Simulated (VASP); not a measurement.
# Energy of P along an even scaling of the cell

System: P (P2/m, 2 atoms in the cell).
Method: Kohn-Sham DFT of a periodic cell, PBE, VASP PAW PBE potentials, recommended, no spin polarisation (VASP 6.6.1).

The 7 runs differ only in the geometry, by an even scaling of the cell at fixed fractional positions. The structure derives from a Materials Project entry.

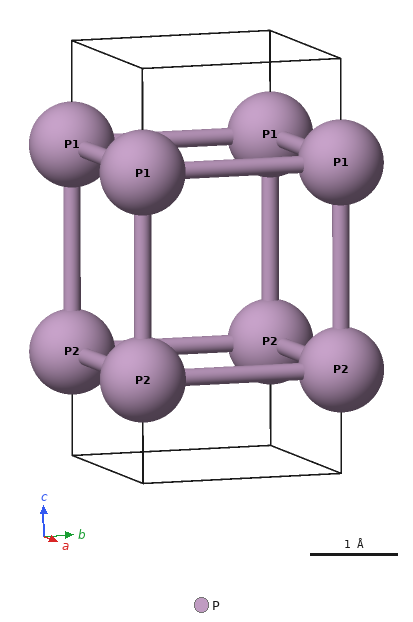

Figure 1. The structure of run 4 (ball-and-stick view of the cell of the calculation, seen slightly off an axis; atoms are numbered from 1 in the order of the input).

**INCAR of run 4**
```
SYSTEM = P
PREC = Accurate
ENCUT = 520
EDIFF = 1E-7
ISMEAR = -1
SIGMA = 0.05
LREAL = .False.
LASPH = .True.
NELM = 100
ALGO = Normal
ISIF = 2
LWAVE = .False.
LCHARG = .True.
GGA = PE
LELF = .True.
LVHAR = .True.
NBANDS = 12
```

**KPOINTS of run 4**
```
regular mesh
0
Gamma
  11 11 6
  0 0 0
```

**POSCAR of run 4**
```
P
1.0
    2.4246941115      0.0000000000      0.0000000000
    0.0000000000      2.4385351442      0.0000000000
   -0.0203144631      0.0000000000      4.8524328982
P
2
Direct
    0.0000000300      0.0000000000      0.7494253600
    0.9999999700      0.0000000000      0.2505746400
```

Command:
```bash
cat potpaw_PBE.64/P/POTCAR > POTCAR
mpirun -np 1 vasp_std > vasp.out
```

Run 2 has the same physical settings and fractional positions; its lattice vectors (Å) are:
```
   2.391924    0.000000    0.000000
   0.000000    2.405578    0.000000
  -0.020040    0.000000    4.786851
```

**Results, with one run withheld**

```csv
run,volume per atom (Å³),"free energy per atom, from the lowest run given (meV)",pressure (GPa)
1,13.485,33.68,10.26
2,13.772,?,?
3,14.059,7.15,4.56
4,14.345,1.34,1.90
5,14.632,0.00,−0.40
6,14.919,2.30,−2.17
7,15.206,7.61,−3.85
```

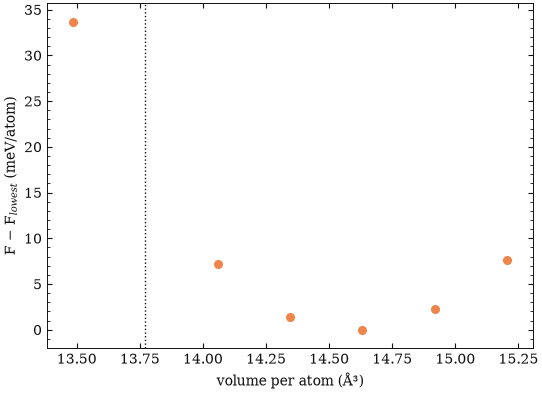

Figure 2. Free energy per atom of the runs given; the dotted line marks run 2.

Fit the runs given and predict run 2.

A cubic polynomial in V^(−2/3) (the Birch–Murnaghan form), fitted to the 6 runs given, misses them by at most 0.10 meV per atom. With x = V^(−2/3) − 0.16878 Å⁻², it reads F = 0.66613 + 1047.2 x + 3.9744e+05 x² + 2.5763e+06 x³ (meV per atom). At run 2 it gives 17.59 meV per atom, and the run itself gives 17.92. The slope of the fit gives a pressure −dF/dV of 7.36 GPa there, and the run prints 7.38 GPa. The fit has its minimum at 14.595 Å³ per atom, where V d²F/dV² gives 106 GPa. Cell shape and fractional positions are held, so this is the stiffness under even scaling; the relaxed bulk modulus wasn't computed.

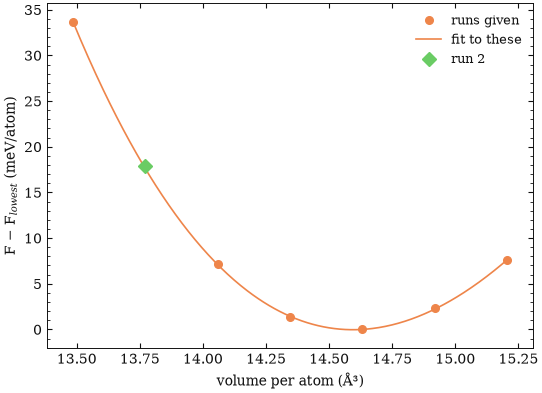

Figure 3. The fit and the withheld run.

**OSZICAR and lines of OUTCAR (run 2)**
```
N       E                     dE             d eps       ncg     rms          rms(c)
DAV:   1     0.174999072582E+02    0.17500E+02   -0.45080E+03  4904   0.727E+02
DAV:   2    -0.955770782862E+01   -0.27058E+02   -0.25653E+02  6552   0.112E+02
DAV:   3    -0.104809273752E+02   -0.92322E+00   -0.91248E+00  6376   0.188E+01
DAV:   4    -0.104858555554E+02   -0.49282E-02   -0.49267E-02  5760   0.166E+00
DAV:   5    -0.104858864657E+02   -0.30910E-04   -0.30907E-04  6332   0.124E-01    0.723E+00
DAV:   6    -0.104852843304E+02    0.60214E-03   -0.12927E-03  5780   0.297E-01    0.430E+00
DAV:   7    -0.104860365503E+02   -0.75222E-03   -0.32384E-03  5744   0.496E-01    0.115E-01
DAV:   8    -0.104862214026E+02   -0.18485E-03   -0.11768E-04  5996   0.817E-02    0.320E-02
DAV:   9    -0.104862523993E+02   -0.30997E-04   -0.29302E-05  5712   0.411E-02    0.386E-03
DAV:  10    -0.104862530264E+02   -0.62709E-06   -0.63873E-07  6432   0.587E-03    0.209E-03
DAV:  11    -0.104862532349E+02   -0.20857E-06   -0.23447E-07  5636   0.336E-03    0.131E-03
DAV:  12    -0.104862532915E+02   -0.56552E-07   -0.11340E-08  3332   0.804E-04
   1 F= -.10486253E+02 E0= -.10483019E+02  d E =-.646853E-02
[... from OUTCAR:]
  free energy    TOTEN  =       -10.48625329 eV
  energy without entropy =      -10.47978476  energy(sigma->0) =      -10.48301903
 E-fermi :  10.3901     XC(G=0): -11.5266     alpha+bet :-16.0331
  free  energy   TOTEN  =       -10.4862532915 eV
  energy  without entropy=      -10.4797847620  energy(sigma->0) =      -10.48301903
```

Wall times with 2 atoms in the input: PBE equation of state (5 runs), 23 to 25 s each; PBE single point, 25 s. They ran on one MPI rank of Intel Xeon Platinum 8488C (Sapphire Rapids). Each time covers all that its run computed. The hosts were shared with other jobs.
